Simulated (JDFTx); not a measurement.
**Energy of GaCo along an even scaling of the cell**

System: GaCo (2 atoms in the cell).
Method: Kohn-Sham DFT of a periodic cell, PBE, PseudoDojo-SR-PBE-0.5-standard, spin-polarised (JDFTx 1.7.0 (patched build)).

The 7 runs differ only in the geometry, by an even scaling of the cell at fixed fractional positions. The structure derives from an entry of the Crystallography Open Database.

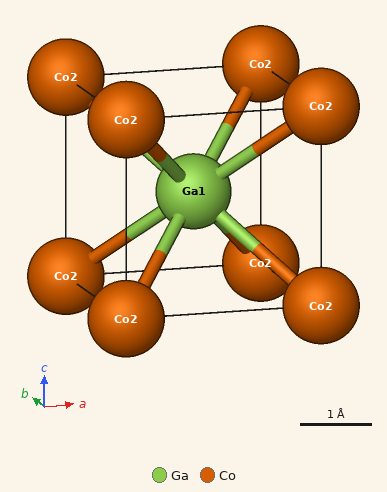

Figure 1. The structure of run 4 (ball-and-stick view of the cell of the calculation, seen slightly off an axis; atoms are numbered from 1 in the order of the input).

**Input of run 4**
```
lattice \
    5.4386317867     0.0000000000     0.0000000000 \
    0.0000000000     5.4386317867     0.0000000000 \
    0.0000000000     0.0000000000     5.4386317867
coords-type Lattice
ion Ga     0.5000000000     0.5000000000     0.5000000000 1
ion Co     0.0000000000     0.0000000000     0.0000000000 1

ion-species pseudo/Ga.upf
ion-species pseudo/Co.upf
elec-cutoff 48 384
elec-ex-corr gga-PBE
kpoint-folding 9 9 9
elec-smearing Fermi 0.0018374661
elec-n-bands 23
spintype z-spin
initial-magnetic-moments Co 2
elec-initial-magnetization 2 no
electronic-SCF nIterations 100 energyDiffThreshold 1e-09
electronic-minimize nIterations 30 energyDiffThreshold 1e-7
forces-output-coords Cartesian

dump-name run.$VAR
dump End Ecomponents EigStats BandEigs Kpoints Forces Stress
```

Command:
```bash
jdftx -c 1 -i GaCo.in -o GaCo.out
```

Lattice vectors (Å) and fractional positions of run 4:
```
   2.878000    0.000000    0.000000
   0.000000    2.878000    0.000000
   0.000000    0.000000    2.878000
Ga  0.500000  0.500000  0.500000
Co  0.000000  0.000000  0.000000
```

Run 6 differs from it as follows:
```diff
-    5.4386317867     0.0000000000     0.0000000000 \
-    0.0000000000     5.4386317867     0.0000000000 \
-    0.0000000000     0.0000000000     5.4386317867
+    5.5102009386     0.0000000000     0.0000000000 \
+    0.0000000000     5.5102009386     0.0000000000 \
+    0.0000000000     0.0000000000     5.5102009386
```

**Results, with one run withheld**

```csv
run,volume per atom (Å³),"free energy per atom, from the lowest run given (meV)",pressure (GPa)
1,11.204,31.74,13.92
2,11.442,14.62,9.10
3,11.681,4.28,4.80
4,11.919,0.00,0.95
5,12.157,1.10,−2.46
6,12.396,?,?
7,12.634,17.02,−8.09
```

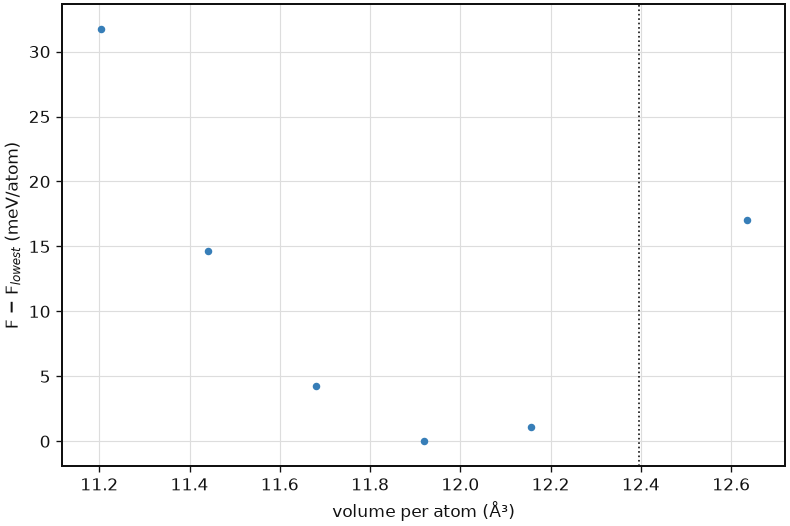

Figure 2. Free energy per atom of the runs given; the dotted line marks run 6.

Estimate the energy of run 6 from the others.

A cubic polynomial in V^(−2/3) (the Birch–Murnaghan form), fitted to the 6 runs given, misses them by at most 0.01 meV per atom. With x = V^(−2/3) − 0.19267 Å⁻², it reads F = 1.0277 + 1414.7 x + 4.0991e+05 x² + 1.0769e+06 x³ (meV per atom). At run 6 it gives 6.96 meV per atom, and the run itself gives 6.98. The slope of the fit gives a pressure −dF/dV of −5.41 GPa there, and the run prints −5.43 GPa. The fit has its minimum at 11.986 Å³ per atom, where V d²F/dV² gives 175 GPa: the bulk modulus at this level, since symmetry fixes the shape and the positions.

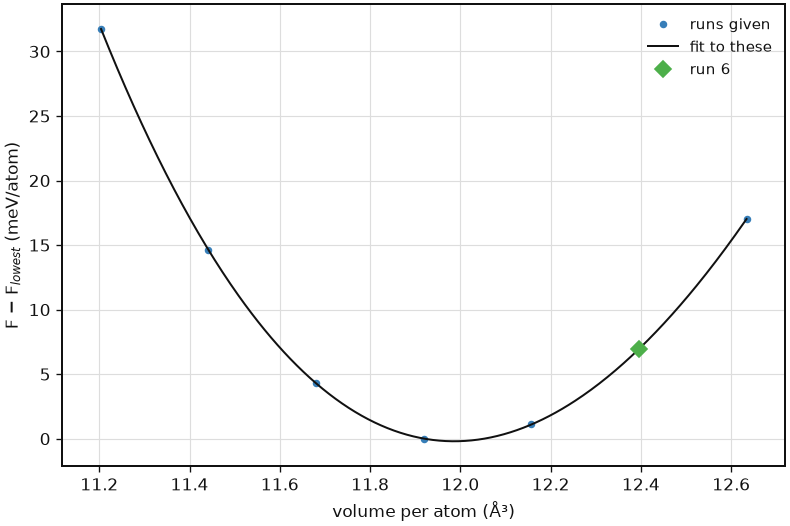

Figure 3. The fit and the withheld run.

**Some lines of the output (run 6)**
```
[...]
unit cell volume = 167.302
     Etot =     -209.6276428227314170
        F =     -209.6280997454759358
	HOMO-LUMO gap: +0.001641
	Optical gap  : +0.023291 at state 65 ( [ +0.222222 +0.444444 +0.444444 ] spin -1 )
```

Run times: 7 timed runs behind this (PBE equation of state; inputs of 2 atoms) took 1.8 to 2.5 min of wall time each (median 2 min), on one thread of Intel Xeon 6975P-C (Granite Rapids). The hosts were shared with other jobs.
